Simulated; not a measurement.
# Calculations on Cd$_{27}$Te$_{26}$As

**1. Relaxation**

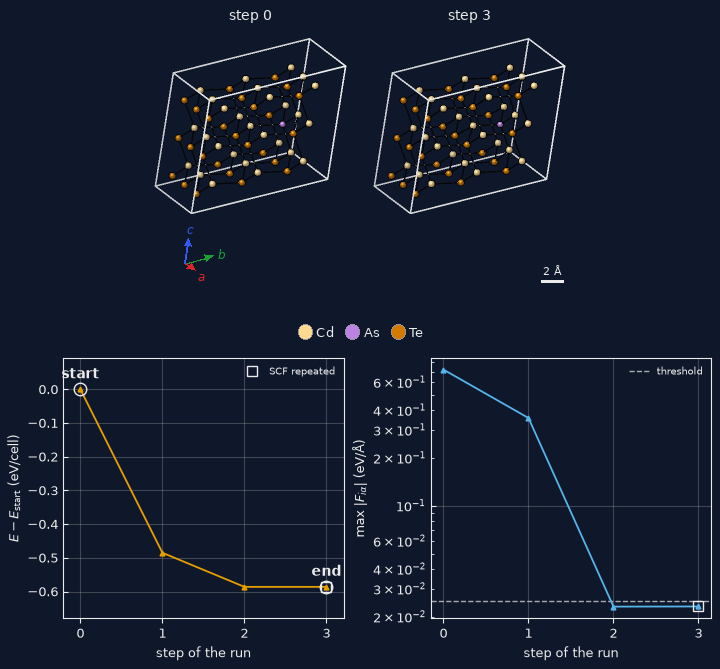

First and last geometry of a relaxation of a defect cell of composition Cd27Te26As, with the history of the run. A ball-and-stick model of the cell of the calculation, reduced to other axes (origin shifted), seen slightly off an axis. Lengths and directions refer to the drawn axes.

Case: As on a Te site (c), charge +0, atoms relaxed at the host's cell.

Computed with DFT PBE, scalar-relativistic, plane waves, PAW. Settings: plane-wave cutoff 420 eV; k-point mesh 2 × 2 × 2; occupations gaussian; smearing width 0.01 eV; collinear spin; atoms relaxed in a fixed cell; force threshold 0.025 eV/Å; at most 45 steps.

What do the curves and the structures tell?

Answer. It converged. A Cd atom moves most: 0.37 Å roughly along [−1 3 −1]. By element the largest moves are Cd 0.37 Å, As 0.13 Å, Te 0.05 Å. The cell stays as it was. Among the contacts that change: As–Cd 3.131 → 2.637 Å, As–Cd 2.869 → 2.635 Å, As–Cd 2.826 → 2.634 Å, Cd–Te 2.732 → 2.914 Å. Bond angles that change, for instance: As–Cd–Te 105.5° → 113.5°, Cd–Te–Cd 106.7° → 114.5°, Te–Cd–Te 112.8° → 105.0°. Over 2 accepted moves (3 points after the start) the energy falls by 0.586 eV per cell of the calculation. Largest force component: 0.72 eV/Å at the start, 0.023 eV/Å at the end. 1 step only repeated the SCF at the same geometry.

**2. Relaxation**

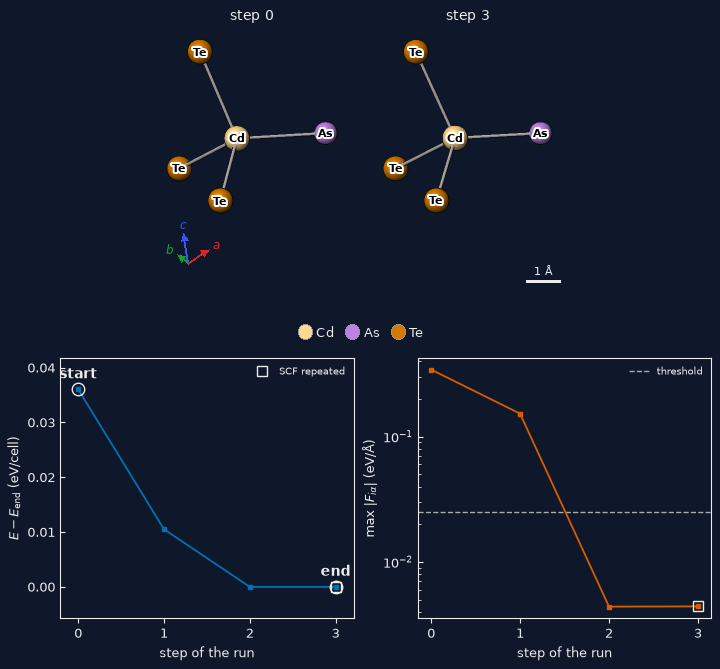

First and last geometry of a relaxation of a defect cell of composition Cd$_{27}$Te$_{26}$As (cell charge −1), with the history of the run. Style: ball-and-stick. Shown: the atoms within 4.2 Å of the atom that moves most (axes of the cell of the calculation), slightly off an axis.

Case: As on a Te site (c), charge -1, atoms relaxed at the host's cell.

All numbers below come from DFT PBE, scalar-relativistic, plane waves, PAW. Set-up: plane-wave cutoff 420 eV; k-point mesh 2 × 2 × 2; occupations gaussian; smearing width 0.01 eV; no spin polarisation; atoms relaxed in a fixed cell; force threshold 0.025 eV/Å; at most 45 steps.

Question: Read the history and describe the run.

Answer: It converged. The energy falls by 36.0 meV per cell of the calculation in 2 accepted moves (3 points after the start). Largest force component: 0.34 eV/Å at the start, 0.0044 eV/Å at the end. 1 step only repeated the SCF at the same geometry. The atom that moves furthest is a Cd atom (0.070 Å roughly along [3 −1 −1]). Largest moves by element: Cd 0.070 Å, As 0.033 Å, Te 0.011 Å. The lattice vectors keep their values. Near-neighbour distances that change, for instance: As–Cd 2.717 → 2.615 Å, Cd–Te 2.888 → 2.922 Å, Cd–Te 2.908 → 2.923 Å. Cost: 7.6 min on 8 threads of Intel(R) Xeon(R) Platinum 8259CL CPU @ 2.50GHz (Skylake/Cascade Lake) (shared host), peak memory 15 GiB.

| step | E − E(0), meV/atom | largest force component, eV/Å | note |
| --- | --- | --- | --- |
| 0 | 0.00 | 0.3430 |  |
| 1 | -0.47 | 0.1527 |  |
| 2 | -0.67 | 0.0044 |  |
| 3 | -0.67 | 0.0044 | same geometry, SCF repeated |

Limits of the set-up: the cell is charged, on a uniform background, and energies carry no finite-size correction.

**3. Defect**

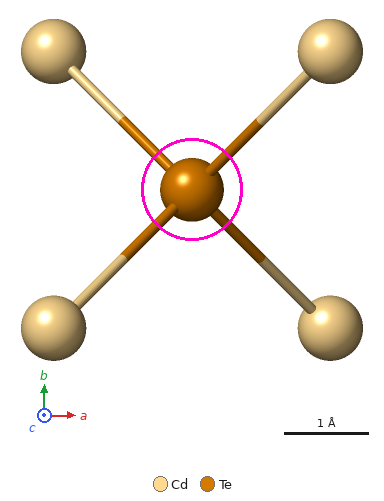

Perfect CdTe. Style: ball-and-stick. Shown: the atoms within 4.6 Å of one point, in a slice 5.0 Å thick across the line of sight, along the c axis.

These are results of DFT PBE, scalar-relativistic, plane waves, PAW, not measurements. (plane-wave cutoff 420 eV; k-point mesh 2 × 2 × 2; occupations gaussian; smearing width 0.01 eV; collinear spin) The cell is small and the k-mesh coarse, so the numbers are rough. The axes drawn are those of the host's conventional cell.

A tellurium atom is replaced by arsenic at the ringed place, in charge state 0. The supercell has 54 sites, and the atoms are relaxed at the host's cell.

### How do the neighbours respond?

In the host the Te atom has 4 Cd at 2.87 Å; the As atom ends with 4 Cd at 2.63 to 2.64 Å. Of the host's atoms, a cadmium atom moves furthest from its site, by 0.24 Å.

The relaxed defect, seen from the same direction:

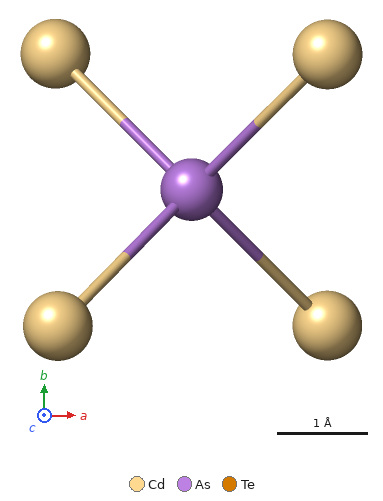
